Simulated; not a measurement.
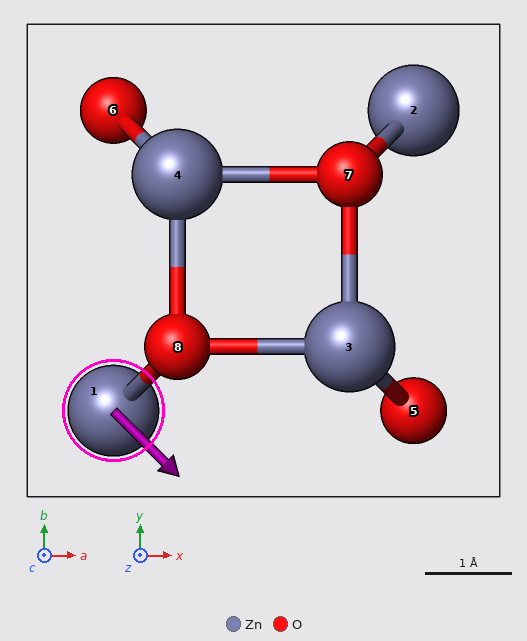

Solid ZnO (P4_2/mnm): Zn1 (one in each cell of 8 atoms) is moved along Cartesian [1 -1 0], all else fixed. The picture shows the reference cell. The purple arrows give the direction of positive displacement. The ringed atoms are those of the scanned coordinate. A ball-and-stick model of the cell of the calculation, seen along the c axis.

The calculation used an electronic-structure code, DFT PBEsol, scalar-relativistic, plane waves, PAW. Set-up: plane-wave cutoff 420 eV; k-point mesh 6 × 6 × 8; occupations gaussian; smearing width 0.05 eV; no spin polarisation. Energies (free energies at the smearing named) are counted from the relaxed crystal.

```xyz
8
Lattice="5.5135 0.0000 0.0000 0.0000 5.5135 0.0000 0.0000 0.0000 3.2425" Properties=species:S:1:pos:R:3 pbc="T T T"
Zn    1.0039    1.0039    1.6212
Zn    4.5096    4.5096    1.6212
Zn    3.7606    1.7529    0.0000
Zn    1.7529    3.7606    0.0000
O     4.5099    1.0036    1.6212
O     1.0036    4.5099    1.6212
O     3.7603    3.7603    0.0000
O     1.7531    1.7531    0.0000
```

Question: Give the energy at each point (the displacement: −0.450, −0.300, −0.150, 0.000, 0.075, 0.150, 0.225, 0.300, 0.375, 0.450 Å).

Answer:
```tsv
displacement (Å)	energy change (meV/cell)
−0.450	718
−0.300	302
−0.150	73
0.000	0
0.075	18
0.150	73
0.225	166
0.300	302
0.375	484
0.450	718
```

Points that are alike by symmetry were computed once.

Of the computed points the lowest is at the displacement 0.00 Å, 0 meV/cell. The curvature at zero is about 6.4 eV/Å². The well is symmetric. At the highest point the shortest interatomic distance is 1.72 Å, against 1.94 Å in the reference. The distortion takes the space group from P4_2/mnm to Pm.

Time and hardware: 7 of the runs behind this (PBEsol single point; inputs of 8 atoms) took 9.8 to 30 s of wall time each (median 27 s), on 2 threads of Intel Xeon at 2.7 GHz. Launch command: `dft run input.yaml --threads 2 --pin off --max-ram 5120MiB --backend cpu --events-out ev --progress --plain --runs-dir out`. The hosts were shared with other jobs. The program was a development build.
